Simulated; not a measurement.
**Two runs on CaLa7Cl24**

System: CaLa7Cl24 (defect cell, 32 atoms in the cell).
Method of the first run: DFT PBE, scalar-relativistic, plane waves, PAW, spin-polarised.

The structure derives from a Materials Project entry. Text and figures count atoms from 1; the logs count them from 0 in places.

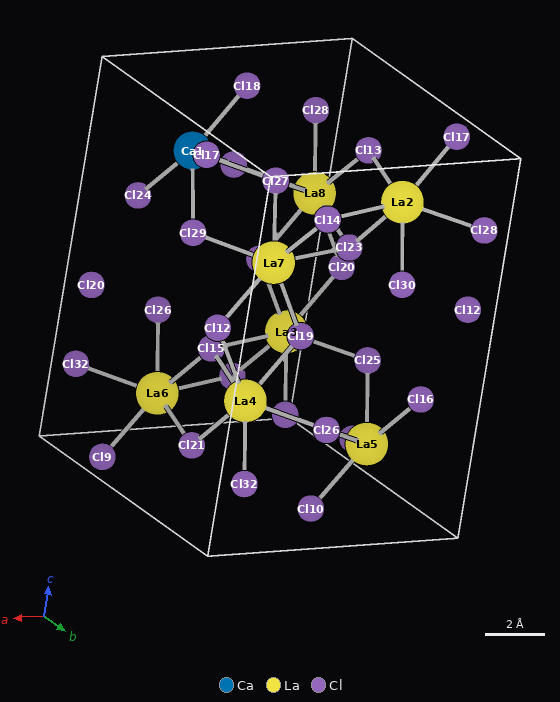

Fig. 1: The input geometry (ball-and-stick view of the cell of the calculation, seen at an oblique angle; atoms are numbered from 1 in the order of the input). Near neighbours in the crystal (not all of them lie inside the picture): Ca has 9 Cl at 2.93 to 3.05 Å; La has 9 Cl at 2.91 to 3.00 Å; Cl has 1 Ca at 2.93 to 3.05 Å and 2 La at 2.91 to 2.96 Å; Cl has 3 La at 2.94 to 3.00 Å.

**Input, the first run**
```yaml
crystal:
  lattice:
    - [3.772006, 6.533306, -4.371681]
    - [-3.772006, -6.533306, -4.371681]
    - [-11.316019, 6.533306, 4.371681]
  atoms:
    - { symbol: Ca, position: [0.7943936401, 0.2929125773, 0.8353045741], spin: 0.2 }
    - { symbol: La, position: [0.2919212109, 0.7930199267, 0.8337511831] }
    - { symbol: La, position: [0.2925579984, 0.2917309579, 0.333162145] }
    - { symbol: La, position: [0.7929939253, 0.7917659357, 0.3337893522] }
    - { symbol: La, position: [0.2078126157, 0.70642523, 0.1649730355] }
    - { symbol: La, position: [0.7095085643, 0.2082341798, 0.1647393476] }
    - { symbol: La, position: [0.7089898979, 0.7100976197, 0.6681718247] }
    - { symbol: La, position: [0.2084839747, 0.2099240297, 0.668042684] }
    - { symbol: Cl, position: [0.9757228552, 0.3217299189, 0.0458650432], spin: 0.2 }
    - { symbol: Cl, position: [0.4762208126, 0.8183451771, 0.0433148067] }
    - { symbol: Cl, position: [0.4727694135, 0.3211845782, 0.5434039987] }
    - { symbol: Cl, position: [0.9752409121, 0.8194378776, 0.5437643694] }
    - { symbol: Cl, position: [0.1783413413, 0.4186996539, 0.8463420032], spin: 0.2 }
    - { symbol: Cl, position: [0.6784535055, 0.9185249784, 0.846195243], spin: 0.2 }
    - { symbol: Cl, position: [0.6810815932, 0.4182503571, 0.3481294139] }
    - { symbol: Cl, position: [0.1809899507, 0.9183429515, 0.3483194287] }
    - { symbol: Cl, position: [0.0300524722, 0.6802359019, 0.9581383599], spin: 0.2 }
    - { symbol: Cl, position: [0.5303448168, 0.1793082422, 0.9576576868], spin: 0.2 }
    - { symbol: Cl, position: [0.5277551616, 0.6799987543, 0.4561305082] }
    - { symbol: Cl, position: [0.0267265214, 0.1796923505, 0.4562807684] }
    - { symbol: Cl, position: [0.8205942727, 0.5825014044, 0.1514213771] }
    - { symbol: Cl, position: [0.3209789934, 0.0818342604, 0.1517843082] }
    - { symbol: Cl, position: [0.3166540327, 0.583312575, 0.6490870531] }
    - { symbol: Cl, position: [0.8219641308, 0.0794199626, 0.6506074758], spin: 0.2 }
    - { symbol: Cl, position: [0.0830349206, 0.4738866939, 0.3057428673] }
    - { symbol: Cl, position: [0.5828595367, 0.9722358748, 0.3041584421] }
    - { symbol: Cl, position: [0.5776521797, 0.4767806488, 0.8038389192], spin: 0.2 }
    - { symbol: Cl, position: [0.0815505998, 0.9767498497, 0.8074105368] }
    - { symbol: Cl, position: [0.9161727686, 0.528088487, 0.6988912735], spin: 0.2 }
    - { symbol: Cl, position: [0.4203491724, 0.032770551, 0.6981624075], spin: 0.2 }
    - { symbol: Cl, position: [0.4196164142, 0.5259731962, 0.1949283331] }
    - { symbol: Cl, position: [0.920113179, 0.0265015812, 0.1949370085] }
magnetization:
  spin_polarized: true
basis:
  ecutwfc: 420
  fft_grid_basis: typed
kpoints:
  mp_grid: { grid: [2, 2, 2] }
hamiltonian:
  xc: pbe
scf:
  occupations: { method: gaussian, width: 0.05 }
output:
  forces: true
  stress: false
  eigenvalues: true
  bader: true
  write_density: true
  volumetric_format: npy
  populations: true
```

Launched with:
```bash
dft run input.yaml --threads 4 --pin off --max-ram 10240MiB --backend cpu --events-out ev --progress --plain --runs-dir out
```

Hardware: 4 threads of Arm Neoverse V1, 24 GiB of memory available, shared host.

**Output, shortened to warnings, some set-up lines, iterations and results (the first run)**
```
WARN: the starting moments were not kept: the SCF closed with an absolute magnetisation of 3.1e-4 μB, where they sum to 2 μB in size (10 sites). That is at most 0.1 of that sum. Measured as dr2_m measures the in/out step, that magnetisation stands 3.9e-9 eV from none, at or under the dr2_threshold of 1.0e-7 eV: it is no larger than a step whose dr2_m would equal this threshold. The system may …
Basis set: ecut = 420 eV, 16833 PW (Γ), exchange–correlation on 120×120×192 points (8 copies of the dense FFT grid, shifted against one another)
Symmetry: 1 space group operations
k-points: 8
Initial density: superposition of atomic densities (chi_scale 0.1, normalization cell, long waves kept (reshape's long-wave potential 0.09 eV rms))
[...]
SCF iter   1: F=—  HF=-71570.142643 eV  |F-HF|=—  |Δ(HF+E_count)|=         —  Δρ=4.87e-2 (↑4.70e-2 ↓4.87e-2)  dr2=1.96e2  dr2_m=8.24e-2  M=0.263 μB ∫|m|=0.946 μB  β_m=0.30  …
SCF iter   2: F=—  HF=-71551.363259 eV  |F-HF|=—  |Δ(HF+E_count)|=    1.88e1  Δρ=1.41e-2 (↑1.31e-2 ↓1.41e-2)  dr2=1.61e1  dr2_m=3.33e-2  M=0.848 μB ∫|m|=0.929 μB  β_m=0.31  …
SCF iter   3: F=—  HF=-71550.401485 eV  |F-HF|=—  |Δ(HF+E_count)|=   9.62e-1  Δρ=1.00e-2 (↑9.30e-3 ↓1.00e-2)  dr2=9.57e0  dr2_m=1.72e-2  M=0.854 μB ∫|m|=0.922 μB  β_m=0.60  …
SCF iter   4: F=—  HF=-71549.650195 eV  |F-HF|=—  |Δ(HF+E_count)|=   7.51e-1  Δρ=3.66e-3 (↑2.73e-3 ↓3.66e-3)  dr2=1.59e0  dr2_m=1.32e-2  M=0.395 μB ∫|m|=0.479 μB  β_m=0.78  …
SCF iter   5: F=—  HF=-71549.322535 eV  |F-HF|=—  |Δ(HF+E_count)|=   3.28e-1  Δρ=2.03e-3 (↑1.86e-3 ↓2.03e-3)  dr2=4.59e-1  dr2_m=1.42e-3  M=0.164 μB ∫|m|=0.199 μB  β_m=0.89  …
[... 7 lines ...]
SCF iter  13: F=—  HF=-71549.366843 eV  |F-HF|=—  |Δ(HF+E_count)|=   9.18e-8  Δρ=5.67e-6 (↑5.09e-6 ↓5.67e-6)  dr2=3.38e-6  dr2_m=1.42e-7  M=-0.003 μB ∫|m|=0.004 μB  β_m=1.00  …
SCF iter  14: F=—  HF=-71549.366843 eV  |F-HF|=—  |Δ(HF+E_count)|=   8.29e-8  Δρ=1.86e-6 (↑1.86e-6 ↓1.79e-6)  dr2=5.12e-7  dr2_m=2.75e-9  M=-0.001 μB ∫|m|=0.001 μB  β_m=1.00  …
SCF iter  15: F=—  HF=-71549.366843 eV  |F-HF|=—  |Δ(HF+E_count)|=   9.13e-8  Δρ=8.98e-7 (↑8.98e-7 ↓8.24e-7)  dr2=9.21e-8  dr2_m=2.43e-10  M=0.000 μB ∫|m|=0.000 μB  β_m=1.00  …
SCF iter  16: F=-71549.366843 eV  HF=-71549.366843 eV  |F-HF|=1.66e-8  |Δ(HF+E_count)|=   2.81e-8  Δρ=4.98e-7 (↑4.98e-7 ↓3.48e-7)  dr2=2.25e-8  dr2_m=2.32e-10  M=0.000 μB …
SCF 1 converged in 16 iterations: F = -71549.366843 eV  dr2 = 2.25e-8
WARN: the starting moments were not kept: the SCF closed with an absolute magnetisation of 3.1e-4 μB, where they sum to 2 μB in size (10 sites). That is at most 0.1 of that sum. Measured as dr2_m measures the in/out step, that magnetisation stands 3.9e-9 eV from none, at or under the dr2_threshold …
SCF converged after 16 iterations
Magnetization: 0.0003 μB (127.5001 up, 127.4999 down)
Absolute magnetization: 0.0003 μB (∫|ρ↑−ρ↓|, with the PAW one-centre terms)
Spin contamination: 0.0000 ħ² per cell (⟨S²⟩ above its minimum at these occupations)
[...]
```

For the second run the input was changed thus:
```diff
+total_charge: -1
```

What does this change do to the results?

The total energies belong to different systems, so their difference says nothing on which is more stable or more accurate. A gap of 3.20 eV opens on the mesh, where the first run has none. The largest force goes from 0.029 to 0.338 eV/Å. A charged cell is computed with a uniform neutralising background, so its energy and pressure depend on the cell and aren't those of a real crystal. The SCF takes 11 iterations against 16.

**Output, shortened to warnings, some set-up lines, iterations and results (the second run)**
```
WARN: the starting moments were not kept: the SCF closed with an absolute magnetisation of 3.7e-6 μB, where they sum to 2 μB in size (10 sites). That is at most 0.1 of that sum. Measured as dr2_m measures the in/out step, that magnetisation stands 2.1e-13 eV from none, at or under the dr2_threshold of 1.0e-7 eV: it is no larger than a step whose dr2_m would equal this threshold. The system may …
Basis set: ecut = 420 eV, 16833 PW (Γ), exchange–correlation on 120×120×192 points (8 copies of the dense FFT grid, shifted against one another)
Symmetry: 1 space group operations
k-points: 8
Initial density: superposition of atomic densities (chi_scale 0.1, normalization cell, long waves kept (reshape's long-wave potential 0.09 eV rms))
[...]
SCF iter   1: F=—  HF=-71564.277993 eV  |F-HF|=—  |Δ(HF+E_count)|=         —  Δρ=4.30e-2 (↑4.20e-2 ↓4.30e-2)  dr2=1.58e2  dr2_m=9.11e-2  M=0.002 μB ∫|m|=0.631 μB  β_m=0.30  …
SCF iter   2: F=—  HF=-71544.214330 eV  |F-HF|=—  |Δ(HF+E_count)|=    2.01e1  Δρ=1.24e-2 (↑1.15e-2 ↓1.24e-2)  dr2=9.94e0  dr2_m=5.53e-2  M=0.000 μB ∫|m|=0.171 μB  β_m=0.31  …
SCF iter   3: F=—  HF=-71544.599842 eV  |F-HF|=—  |Δ(HF+E_count)|=   3.86e-1  Δρ=8.63e-3 (↑7.83e-3 ↓8.63e-3)  dr2=5.02e0  dr2_m=2.69e-2  M=0.000 μB ∫|m|=0.124 μB  β_m=0.60  …
SCF iter   4: F=—  HF=-71545.568459 eV  |F-HF|=—  |Δ(HF+E_count)|=   9.69e-1  Δρ=1.80e-3 (↑1.80e-3 ↓1.80e-3)  dr2=4.06e-1  dr2_m=6.13e-5  M=0.000 μB ∫|m|=0.022 μB  β_m=0.76  …
SCF iter   5: F=—  HF=-71545.507402 eV  |F-HF|=—  |Δ(HF+E_count)|=   6.11e-2  Δρ=9.10e-4 (↑8.80e-4 ↓9.10e-4)  dr2=5.18e-2  dr2_m=9.34e-5  M=0.000 μB ∫|m|=0.006 μB  β_m=0.88  …
SCF iter   6: F=—  HF=-71545.534163 eV  |F-HF|=—  |Δ(HF+E_count)|=   2.68e-2  Δρ=2.99e-4 (↑2.84e-4 ↓2.99e-4)  dr2=8.08e-3  dr2_m=1.81e-6  M=0.000 μB ∫|m|=0.002 μB  β_m=0.94  …
SCF iter   7: F=—  HF=-71545.539087 eV  |F-HF|=—  |Δ(HF+E_count)|=   4.92e-3  Δρ=8.98e-5 (↑8.82e-5 ↓8.98e-5)  dr2=6.28e-4  dr2_m=4.30e-8  M=0.000 μB ∫|m|=0.001 μB  β_m=0.97  …
SCF iter   8: F=—  HF=-71545.539868 eV  |F-HF|=—  |Δ(HF+E_count)|=   7.80e-4  Δρ=2.44e-5 (↑2.44e-5 ↓2.44e-5)  dr2=3.64e-5  dr2_m=1.72e-9  M=0.000 μB ∫|m|=0.000 μB  β_m=0.98  …
SCF iter   9: F=—  HF=-71545.539935 eV  |F-HF|=—  |Δ(HF+E_count)|=   6.73e-5  Δρ=8.63e-6 (↑8.45e-6 ↓8.63e-6)  dr2=3.97e-6  dr2_m=1.40e-9  M=0.000 μB ∫|m|=0.000 μB  β_m=0.99  …
SCF iter  10: F=—  HF=-71545.539941 eV  |F-HF|=—  |Δ(HF+E_count)|=   5.71e-6  Δρ=2.36e-6 (↑2.36e-6 ↓2.35e-6)  dr2=2.64e-7  dr2_m=3.75e-11  M=0.000 μB ∫|m|=0.000 μB  β_m=0.98  …
SCF iter  11: F=-71545.539941 eV  HF=-71545.539941 eV  |F-HF|=5.81e-9  |Δ(HF+E_count)|=   1.34e-7  Δρ=6.01e-7 (↑6.01e-7 ↓6.01e-7)  dr2=2.59e-8  dr2_m=3.78e-12  M=0.000 μB …
SCF 1 converged in 11 iterations: F = -71545.539941 eV  dr2 = 2.59e-8
WARN: the starting moments were not kept: the SCF closed with an absolute magnetisation of 3.7e-6 μB, where they sum to 2 μB in size (10 sites). That is at most 0.1 of that sum. Measured as dr2_m measures the in/out step, that magnetisation stands 2.1e-13 eV from none, at or under the dr2_threshold …
SCF converged after 11 iterations
Magnetization: 0.0000 μB (128.0000 up, 128.0000 down)
Absolute magnetization: 0.0000 μB (∫|ρ↑−ρ↓|, with the PAW one-centre terms)
Spin contamination: 0.0000 ħ² per cell (⟨S²⟩ above its minimum at these occupations)
[...]
```

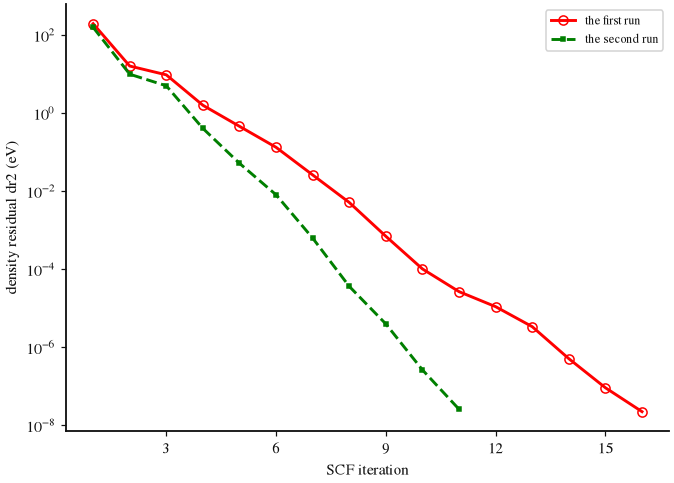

Fig. 2: Convergence of the two runs: density residual dr2 against the SCF iteration. The first run takes 16 iterations in all, and the second run takes 11.

**The two runs side by side**

```tsv
quantity	the first run	the second run
outcome	converged	converged
free energy per atom (eV)	−2235.9177	−2235.7981
energy per atom, smearing taken to zero (eV)	−2235.9174	−2235.7981
gap on the mesh (eV)	0.00	3.20
net moment of the cell (μB)	0.00	0.00
absolute moment of the cell (μB)	0.00	0.00
largest force (eV/Å)	0.029	0.338
SCF iterations	16	11
irreducible k-points	8	8
plane waves at Γ	16833	16833
wall time (shared host)	2.7 min	2.2 min
```

For both runs: Warnings: starting moments were lost or changed.
